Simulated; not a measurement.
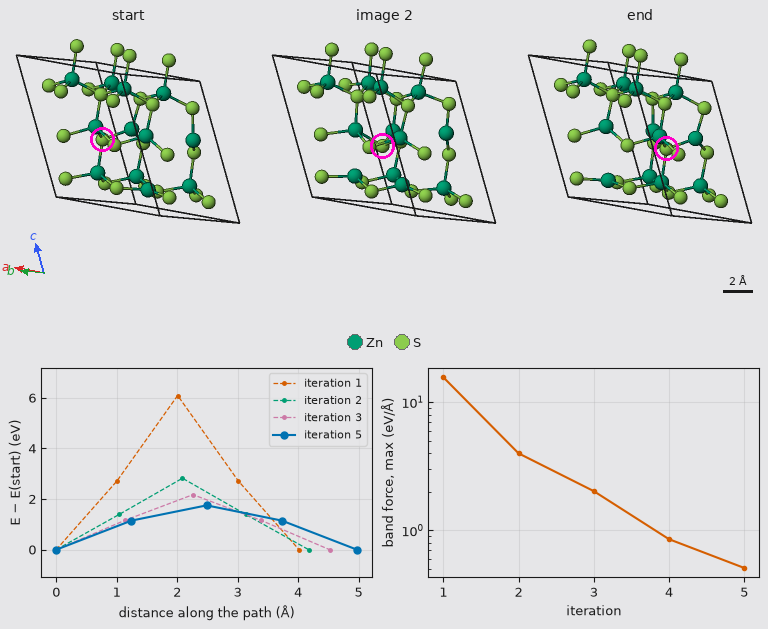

A nudged-elastic-band calculation for a defect cell of composition Zn12S11 (cell charge +2) with an S vacancy (23 atoms in the cell). Images are numbered from 0 (start) to 4 (end). The plot follows the band through its iterations. Style: ball-and-stick. Shown: the reduced simulation cell (origin moved), from a free direction. The moving atom is ringed, with any periodic copies. Lengths and directions refer to the drawn axes. Bonds to atoms that aren't drawn are left out.

Computed with DFT PBE, scalar-relativistic, plane waves, PAW. Set-up: plane-wave cutoff 420 eV; k-point mesh 3 × 3 × 4; Gaussian smearing 0.05 eV; 3 movable images; no climbing image; force threshold 0.05 eV/Å; iteration limit 60.

How did the profile develop, and is the result final?

The result isn't final. The run hit its time limit after 5 iterations, unconverged. The largest component of the band force went from 16 to 0.51 eV/Å. The barrier read from it is provisional: over the last two iterations the highest image moved from 2.18 eV to 1.75 eV. The first iteration put the highest image at 6.09 eV. The barrier is about 1.75 eV in both directions, with image 2 at the top; the ends have the same energy.

Limits of the set-up: the periodic images lie only 7.7 Å apart, so the values are limited by the cell's size; the cell is charged, on a uniform background, and energies carry no finite-size correction.

The run took 19 min on 4 threads of Arm Neoverse V1, on a shared host, peak memory 4 GiB.
